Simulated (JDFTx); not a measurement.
System: SnP, space group Fm-3m (No. 225).

The given structure:
```xyz
2
Lattice="0.0000 2.7793 2.7793 2.7793 0.0000 2.7793 2.7793 2.7793 0.0000" Properties=species:S:1:pos:R:3 pbc="T T T"
Sn    2.7793    2.7793    2.7793
P     0.0000    0.0000    0.0000
```

Calculation (JDFTx 1.7.0 (patched build)): plane-wave DFT, no spin polarisation; energies at scaled volumes of the given cell, shape and fractions fixed, counted from the fit's minimum, third-order Birch-Murnaghan fit. Level: PBE.

k mesh 8×8×8; occupations Fermi–Dirac; smearing width 0.05 eV; potentials PseudoDojo SR PBE 0.5 standard; wave cutoff 979.6 eV; density cutoff 3918 eV.

Describe the result: the energy against volume. The volume takes the values 20.18, 20.61, 21.04, 21.47, 21.90, 22.33, 22.76 Å³/atom.

A third-order Birch–Murnaghan fit gives V0 = 21.91 Å³/atom, B0 = 69.8 GPa and B′ = 5.6. The energy is 35.74 meV/atom at volume 20.18 Å³/atom and 6.53 meV/atom at 22.76 Å³/atom; the lowest computed point is at volume 21.90 Å³/atom (0.01 meV/atom), in a single well.

```
volume (Å³/atom)  energy (meV/atom)
           20.18              35.74
           20.61              19.30
           21.04               8.29
           21.47               2.05
           21.90               0.01
           22.33               1.63
           22.76               6.53
```

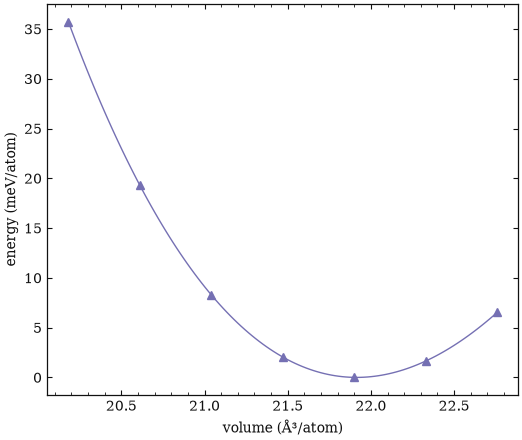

Limits of the calculation: forces may be off by hundredths of eV/Å.
